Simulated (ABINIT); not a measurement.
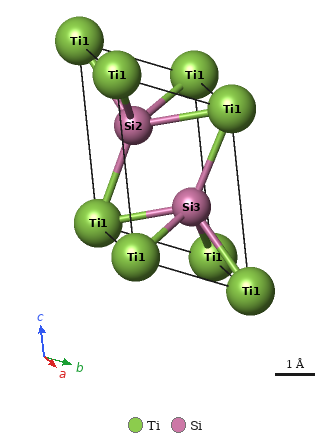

The input geometry (ball-and-stick view of the reduced cell, seen slightly off an axis; atoms are numbered from 1 in the order of the input).

TiSi₂: single-point calculation

- system: TiSi₂ (P1, 3 atoms in the cell)
- method: Kohn-Sham DFT of a periodic cell, PBE, JTH PAW PBE v2.0, no spin polarisation (ABINIT 10.8.3)

The structure derives from a Materials Project entry.

**The program's output**
```
.Version 10.8.3 of ABINIT
 Symmetries : space group P1 (#  1); Bravais aP (primitive triclinic)
================================================================================
 Values of the parameters that define the memory need of the present run
     intxc =       0    ionmov =       0      iscf =      17    lmnmax =      18
     lnmax =       6     mgfft =      32  mpssoang =       3    mqgrid =    3001
     natom =       3  nloc_mem =       2    nspden =       1   nspinor =       1
    nsppol =       1      nsym =       1    n1xccc =       1    ntypat =       2
    occopt =       3   xclevel =       2
       mpw =         810          nfft =       32768          nkpt =         868
 PAW method is used; the additional fine FFT grid is defined by:
   mgfftf=        48    nfftf =    110592
================================================================================
================================================================================

--------------------------------------------------------------------------------
------------- Echo of variables that govern the present computation ------------
--------------------------------------------------------------------------------
 -outvars: echo values of preprocessed input variables --------
            acell      9.0317016725E+00  9.0317016725E+00  9.0317016725E+00 Bohr
              amu      4.78800000E+01  2.80855000E+01
          chkprim           0
      chksymtnons           0
             ecut      1.50000000E+01 Hartree
                       outvar_i_n : Printing only first  50 k-points.
              ixc          11
                       outvar_i_n : Printing only first  50 k-points.
         kptrlatt       12    0    0      0   12    0      0    0   12
          kptrlen      6.67997928E+01
            natom           3
            nband          14
            ngfft          32      32      32
          ngfftdg          48      48      48
             nkpt         868
            nstep         100
             nsym           1
           ntypat           2
                       prtocc : prtvol=0, do not print more k-points.
           occopt           3
        pawecutdg      3.00000000E+01 Hartree
         pawxcdev           0
        prtebands           0
           prteig           0
           prtpot           1
         prtvclmb           1
           prtvha           1
            prtwf           0
            rprim     -3.0817278950E-01  3.5823335510E-01  8.8130493880E-01
                       3.0817278950E-01 -3.5823335510E-01  8.8130493880E-01
                       3.0817278950E-01  3.5823335510E-01 -8.8130493880E-01
          spgroup           1
           tolsym      1.00000000E-06
           tolvrs      1.00000000E-09
           tsmear      1.83747000E-03 Hartree
            typat      1  2  2
           useylm           1
                       outvars : Printing only first  50 k-points.
           xangst      2.2252150175E-02 -4.3179918606E-03 -4.3055912427E-02
                      -2.3698510478E-03  5.1088247077E-02  5.6305398591E+00
                      -3.9312426549E-02  2.8155977854E-02  2.7701227179E+00
            xcart      4.2050469542E-02 -8.1598220304E-03 -8.1363882587E-02
                      -4.4783694396E-03  9.6542795228E-02  1.0640178275E+01
                      -7.4289719523E-02  5.3207086951E-02  5.2347732720E+00
             xred     -6.3720000000E-03  2.4430000000E-03  6.2930000000E-03
                       6.8329900000E-01  6.6757500000E-01  1.4115000000E-02
                       3.3705300000E-01  3.1548500000E-01 -5.1230000000E-03
            znucl       22.00000   14.00000

================================================================================

 chkinp: Checking input parameters for consistency.

================================================================================
== DATASET  1 ==================================================================

--- !DatasetInfo
iteration_state: {dtset: 1, }
dimensions: {natom: 3, nkpt: 868, mband: 14, nsppol: 1, nspinor: 1, nspden: 1, mpw: 810, }
cutoff_energies: {ecut:  15.0, pawecutdg:  30.0, }
electrons: {nelect:   2.00000000E+01, charge:   0.00000000E+00, occopt:   3.00000000E+00, tsmear:   1.83747000E-03, }
meta: {optdriver: 0, ionmov: 0, optcell: 0, iscf: 17, paral_kgb: 0, }
...

 Exchange-correlation functional for the present dataset will be:
  GGA: Perdew-Burke-Ernzerhof functional - ixc=11
  J.P.Perdew, K.Burke, M.Ernzerhof, PRL 77, 3865 (1996)

 Real(R)+Recip(G) space primitive vectors, cartesian coordinates (Bohr,Bohr^-1):
 R(1)= -2.7833247  3.2354568  7.9596833  G(1)=  0.0000000  0.1545377  0.0628166
 R(2)=  2.7833247 -3.2354568  7.9596833  G(2)=  0.1796413  0.0000000  0.0628166
 R(3)=  2.7833247  3.2354568 -7.9596833  G(3)=  0.1796413  0.1545377  0.0000000
 Unit cell volume ucvol=  2.8671820E+02 bohr^3
 Angles (23,13,12)=  1.44101702E+02  1.38016520E+02  5.63996395E+01 degrees

 Coarse grid specifications (used for wave-functions):

 getcut: wavevector=  0.0000  0.0000  0.0000  ngfft=  32  32  32
         ecut(hartree)=     15.000   => boxcut(ratio)=   2.03235

 Fine grid specifications (used for densities):

 getcut: wavevector=  0.0000  0.0000  0.0000  ngfft=  48  48  48
         ecut(hartree)=     30.000   => boxcut(ratio)=   2.15659

--- Pseudopotential description ------------------------------------------------
- pspini: atom type   1  psp file is ./Ti.GGA_PBE-JTH.xml
 Pseudopotential format is: paw10
 basis_size (lnmax)=  6 (lmn_size= 18), orbitals=   0   0   1   1   2   2
 Spheres core radius: rc_sph= 2.30802695
 Shapefunction is BESSEL type: shapef(r,l)=aa(1,l)*jl(q(1,l)*r)+aa(2,l)*jl(q(2,l)*r)
 Radius for shape functions =  2.01037111
 Compensation charge density is not taken into account in XC energy/potential

- pspini: atom type   2  psp file is ./Si.GGA_PBE-JTH.xml
 Pseudopotential format is: paw10
 basis_size (lnmax)=  4 (lmn_size=  8), orbitals=   0   0   1   1
 Spheres core radius: rc_sph= 1.90944987
 Shapefunction is BESSEL type: shapef(r,l)=aa(1,l)*jl(q(1,l)*r)+aa(2,l)*jl(q(2,l)*r)
 Radius for shape functions =  1.60149249
 Compensation charge density is not taken into account in XC energy/potential

   6.99201800E+02                                ecore*ucvol(ha*bohr**3)
--------------------------------------------------------------------------------

================================================================================

--- !BeginCycle
iteration_state: {dtset: 1, }
solver: {iscf: 17, nstep: 100, nline: 4, wfoptalg: 10, }
tolerances: {tolvrs: 1.00E-09, }
...

     iter   Etot(hartree)      deltaE(h)  residm     nres2
 ETOT  1  -65.468124175207    -6.547E+01 6.239E+00 1.596E+01
 ETOT  2  -66.668795325981    -1.201E+00 3.058E-01 3.479E+00
 ETOT  3  -66.664281197073     4.514E-03 2.819E-01 1.620E+00
 ETOT  4  -66.663213259355     1.068E-03 7.486E-02 7.864E-02
 ETOT  5  -66.664228114013    -1.015E-03 1.276E-02 1.237E-02
 ETOT  6  -66.664667350846    -4.392E-04 8.929E-03 2.851E-03
 ETOT  7  -66.664849059479    -1.817E-04 8.816E-03 1.611E-04
 ETOT  8  -66.664953937205    -1.049E-04 5.945E-03 7.955E-04
 ETOT  9  -66.665007237050    -5.330E-05 2.989E-03 9.882E-06
 ETOT 10  -66.665039316745    -3.208E-05 3.493E-03 2.651E-04
 ETOT 11  -66.665058252116    -1.894E-05 2.467E-03 2.281E-05
 ETOT 12  -66.665070247141    -1.200E-05 7.411E-04 2.625E-04
 ETOT 13  -66.665077643771    -7.397E-06 8.633E-04 5.323E-05
 ETOT 14  -66.665082723964    -5.080E-06 5.693E-04 1.415E-04
 ETOT 15  -66.665086003990    -3.280E-06 2.035E-04 4.225E-05
 ETOT 16  -66.665088271860    -2.268E-06 3.325E-04 7.554E-05
 ETOT 17  -66.665089832233    -1.560E-06 1.647E-04 3.554E-05
 ETOT 18  -66.665090906662    -1.074E-06 1.386E-04 4.299E-05
 ETOT 19  -66.665091672193    -7.655E-07 1.527E-04 2.665E-05
 ETOT 20  -66.665092189948    -5.178E-07 8.244E-05 1.953E-05
 ETOT 21  -66.665092572112    -3.822E-07 1.126E-04 1.087E-05
 ETOT 22  -66.665092842545    -2.704E-07 9.226E-05 8.493E-06
 ETOT 23  -66.665093047498    -2.050E-07 7.869E-05 4.822E-06
 ETOT 24  -66.665093194871    -1.474E-07 4.338E-05 5.132E-06
 ETOT 25  -66.665093303689    -1.088E-07 5.373E-05 2.387E-06
 ETOT 26  -66.665093383827    -8.014E-08 2.233E-05 3.318E-06
 ETOT 27  -66.665093442532    -5.870E-08 3.605E-05 6.310E-07
 ETOT 28  -66.665093486370    -4.384E-08 1.557E-05 1.223E-06
 ETOT 29  -66.665093518720    -3.235E-08 2.992E-05 3.773E-07
 ETOT 30  -66.665093542771    -2.405E-08 1.031E-05 5.026E-07
 ETOT 31  -66.665093560572    -1.780E-08 2.470E-05 1.260E-07
 ETOT 32  -66.665093573825    -1.325E-08 1.039E-05 6.468E-08
 ETOT 33  -66.665093583660    -9.834E-09 2.001E-05 4.669E-10

 At SCF step   33       nres2   =  4.67E-10 < tolvrs=  1.00E-09 =>converged.

 Cartesian components of stress tensor (hartree/bohr^3)
  sigma(1 1)= -4.49517760E-05  sigma(3 2)= -2.32537160E-06
  sigma(2 2)= -2.11932532E-05  sigma(3 1)=  7.01308653E-06
  sigma(3 3)= -7.72279599E-06  sigma(2 1)=  2.95332845E-06

--- !ResultsGS
iteration_state: {dtset: 1, }
comment   : Summary of ground state results
lattice_vectors:
- [ -2.7833247,   3.2354568,   7.9596833, ]
- [  2.7833247,  -3.2354568,   7.9596833, ]
- [  2.7833247,   3.2354568,  -7.9596833, ]
lattice_lengths: [   9.03170,    9.03170,    9.03170, ]
lattice_angles: [144.102, 138.017,  56.400, ] # degrees, (23, 13, 12)
lattice_volume:   2.8671820E+02
convergence: {deltae: -9.834E-09, res2:  4.669E-10, residm:  2.001E-05, diffor: null, }
etotal    :  -6.66650936E+01
entropy   :   0.00000000E+00
fermie    :   3.39027843E-01
cartesian_stress_tensor: # hartree/bohr^3
- [ -4.49517760E-05,   2.95332845E-06,   7.01308653E-06, ]
- [  2.95332845E-06,  -2.11932532E-05,  -2.32537160E-06, ]
- [  7.01308653E-06,  -2.32537160E-06,  -7.72279599E-06, ]
pressure_GPa:   7.2442E-01
xred      :
- [ -6.3720E-03,   2.4430E-03,   6.2930E-03, Ti]
- [  6.8330E-01,   6.6758E-01,   1.4115E-02, Si]
- [  3.3705E-01,   3.1549E-01,  -5.1230E-03, Si]
cartesian_forces: # hartree/bohr
- [ -5.21937607E-03,   7.38169459E-03,   5.29653168E-03, ]
- [  8.40723095E-04,  -5.16332756E-03,  -2.07090254E-03, ]
- [  4.37865297E-03,  -2.21836702E-03,  -3.22562914E-03, ]
force_length_stats: {min:   5.62631355E-03, max:   1.04778122E-02, mean:   7.32588761E-03, }
...

 Integrated electronic density in atomic spheres:
 ------------------------------------------------
 Atom  Sphere_radius  Integrated_density
    1        2.30803         10.28546515
    2        1.90945          1.50275186
    3        1.90945          1.50698510

================================================================================

 ----iterations are completed or convergence reached----

 Mean square residual over all n,k,spin=   65.138E-10; max=  20.008E-06
 reduced coordinates (array xred) for    3 atoms
      -0.006372000000      0.002443000000      0.006293000000
       0.683299000000      0.667575000000      0.014115000000
       0.337053000000      0.315485000000     -0.005123000000
 rms dE/dt=  3.6309E-02; max dE/dt=  4.5057E-02; dE/dt below (all hartree)
    1      -0.080551232522     -0.003736653913      0.032788039295
    2       0.035547311337     -0.002550311655     -0.002132750301
    3       0.045057484401      0.006322031364     -0.030699508528

 cartesian coordinates (angstrom) at end:
    1      0.02225215017454    -0.00431799186059    -0.04305591242664
    2     -0.00236985104784     0.05108824707692     5.63053985908088
    3     -0.03931242654941     0.02815597785382     2.77012271790427

 cartesian forces (hartree/bohr) at end:
    1     -0.00521937606583     0.00738169458795     0.00529653168164
    2      0.00084072309504    -0.00516332756388    -0.00207090253961
    3      0.00437865297080    -0.00221836702407    -0.00322562914202
 frms,max,avg= 4.4213923E-03 7.3816946E-03   5.481E-07 -4.813E-07 -1.856E-06 h/b

 cartesian forces (eV/Angstrom) at end:
    1     -0.26839110842366     0.37958199744845     0.27235860970831
    2      0.04323171975126    -0.26550897857207    -0.10649009020104
    3      0.22515938867240    -0.11407301887638    -0.16586851950727
 frms,max,avg= 2.2735713E-01 3.7958200E-01   2.819E-05 -2.475E-05 -9.543E-05 e/A
 length scales=  9.031701672464  9.031701672464  9.031701672464 bohr
              =  4.779370697500  4.779370697500  4.779370697500 angstroms
 Fermi (or HOMO) energy (hartree) =   0.33903   Average Vxc (hartree)=  -0.42496
 Eigenvalues (hartree) for nkpt= 868  k points:
 kpt#   1, nband= 14, wtk=  0.00058, kpt=  0.0000  0.0000  0.0000 (reduced coord)
  -1.72794   -0.85827   -0.85748   -0.84822   -0.12308    0.16383    0.18619    0.25998
   0.31555    0.36709    0.41462    0.42708    0.45469    0.47804
      occupation numbers for kpt#   1
   2.00000    2.00000    2.00000    2.00000    2.00000    2.00000    2.00000    2.00000
   1.99999    0.00000    0.00000    0.00000    0.00000    0.00000
 prteigrs : prtvol=0 or 1, do not print more k-points.

--- !EnergyTerms
iteration_state     : {dtset: 1, }
comment             : Components of total free energy in Hartree
kinetic             :  1.09435053946871E+01
hartree             :  1.56726364178420E+01
xc                  : -8.12753944892247E+00
Ewald energy        : -4.87565430209738E+01
psp_core            :  2.43863768498036E+00
local_psp           : -4.22695026670578E+01
PAW spherical_terms :  3.43411578059390E+00
internal            : -6.66646898588507E+01
'-kT*entropy'       : -4.06173172881891E-04
total_energy        : -6.66650960320236E+01
total_energy_eV     : -1.81404967725281E+03
...

--- !EnergyTermsDC
iteration_state     : {dtset: 1, }
comment             : '"Double-counting" decomposition of free energy'
band_energy         : -6.37592402960086E+00
Ewald energy        : -4.87565430209738E+01
psp_core            :  2.43863768498036E+00
xc_dc               : -1.66275512967201E+01
PAW spherical_terms :  2.65669325182760E+00
internal            : -6.66646874104868E+01
'-kT*entropy'       : -4.06173172881891E-04
total_energy_dc     : -6.66650935836597E+01
total_energy_dc_eV  : -1.81404961062943E+03
...

--- !EnergyTermsWithPAWCore
iteration_state     : {dtset: 1, }
comment             : 'Components of total free energy, including PAW core contributions'
Total energy        : -1.43392345719000E+03
Total energy DC     : -1.43392345474163E+03
Total energy (eV)   : -3.90190450407694E+04
Total energy DC (eV): -3.90190449741460E+04
...

 Cartesian components of stress tensor (hartree/bohr^3)
  sigma(1 1)= -4.49517760E-05  sigma(3 2)= -2.32537160E-06
  sigma(2 2)= -2.11932532E-05  sigma(3 1)=  7.01308653E-06
  sigma(3 3)= -7.72279599E-06  sigma(2 1)=  2.95332845E-06

-Cartesian components of stress tensor (GPa)         [Pressure=  7.2442E-01 GPa]
- sigma(1 1)= -1.32252691E+00  sigma(3 2)= -6.84147944E-02
- sigma(2 2)= -6.23527035E-01  sigma(3 1)=  2.06332129E-01
- sigma(3 3)= -2.27212503E-01  sigma(2 1)=  8.68899228E-02

== END DATASET(S) ==============================================================
================================================================================

 -outvars: echo values of variables after computation  --------
            acell      9.0317016725E+00  9.0317016725E+00  9.0317016725E+00 Bohr
           etotal     -6.6665093584E+01
            fcart     -5.2193760658E-03  7.3816945879E-03  5.2965316816E-03
                       8.4072309504E-04 -5.1633275639E-03 -2.0709025396E-03
                       4.3786529708E-03 -2.2183670241E-03 -3.2256291420E-03
            rprim     -3.0817278950E-01  3.5823335510E-01  8.8130493880E-01
                       3.0817278950E-01 -3.5823335510E-01  8.8130493880E-01
                       3.0817278950E-01  3.5823335510E-01 -8.8130493880E-01
           strten     -4.4951775971E-05 -2.1193253171E-05 -7.7227959904E-06
                      -2.3253715976E-06  7.0130865328E-06  2.9533284495E-06
           xangst      2.2252150175E-02 -4.3179918606E-03 -4.3055912427E-02
                      -2.3698510478E-03  5.1088247077E-02  5.6305398591E+00
                      -3.9312426549E-02  2.8155977854E-02  2.7701227179E+00
             xred     -6.3720000000E-03  2.4430000000E-03  6.2930000000E-03
                       6.8329900000E-01  6.6757500000E-01  1.4115000000E-02
                       3.3705300000E-01  3.1548500000E-01 -5.1230000000E-03
 Calculation completed.
```

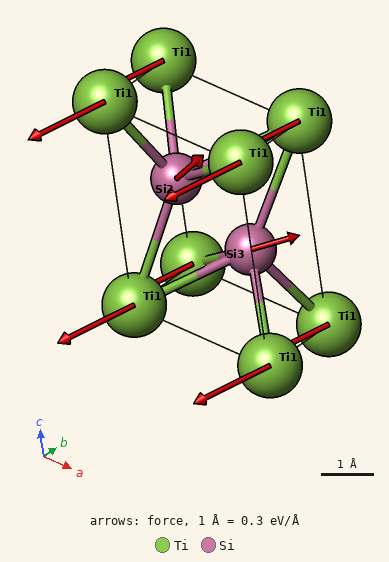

Forces on the atoms as red arrows (ball-and-stick view of the reduced cell, seen slightly off an axis; atoms are numbered from 1 in the order of the input). The largest act on Ti1 (0.54 eV/Å); Si3 (0.30 eV/Å); Si2 (0.29 eV/Å). The geometry is not a stationary point of this energy.

This output came from the following input.

**The input**
```
# Pseudopotentials
pp_dirpath "./"
pseudos "Ti.GGA_PBE-JTH.xml, Si.GGA_PBE-JTH.xml"

# Structure
acell 4.7793706975 4.7793706975 4.7793706975 Angstrom
rprim
    -0.3081727895     0.3582333551     0.8813049388
     0.3081727895    -0.3582333551     0.8813049388
     0.3081727895     0.3582333551    -0.8813049388
ntypat 2
znucl 22 14
natom 3
typat 1 2 2
xred
    -0.0063720000     0.0024430000     0.0062930000
     0.6832990000     0.6675750000     0.0141150000
     0.3370530000     0.3154850000    -0.0051230000
chkprim 0
chksymtnons 0
tolsym 1.0e-6

# Plane-wave basis
ecut 15.0
pawecutdg 30.0
pawxcdev 0

# k points
kptopt 1
ngkpt 12 12 12
nshiftk 1
shiftk 0.0 0.0 0.0

# Exchange and correlation
ixc 11

# Bands and occupations
nband 14
occopt 3
tsmear 0.00183747

# SCF cycle
nstep 100
tolvrs 1.0e-9

# Output
iomode 3
prtwf 0
prteig 0
prtebands 0
prtden 1
prtvha 1
prtvclmb 1
prtpot 1
```

Launch command:
```bash
abinit run.abi > log 2>&1
```

**Summary**

| quantity | value |
| --- | --- |
| outcome | converged |
| space group (tolerance 0.01 Å) | P1 (1) |
| electrons treated | 20 |
| free energy | −1814.0496 eV |
| Fermi energy | 9.225 eV |
| gap on the k-point mesh | none (metallic) |
| pressure | 0.72 GPa |
| largest force (length of the vector) | 0.539 eV/Å |
| hardware | 1 thread of Arm Neoverse V2, 24 GiB of memory available, shared host |
| wall time | 16 min |
| peak memory | 0.46 GiB |
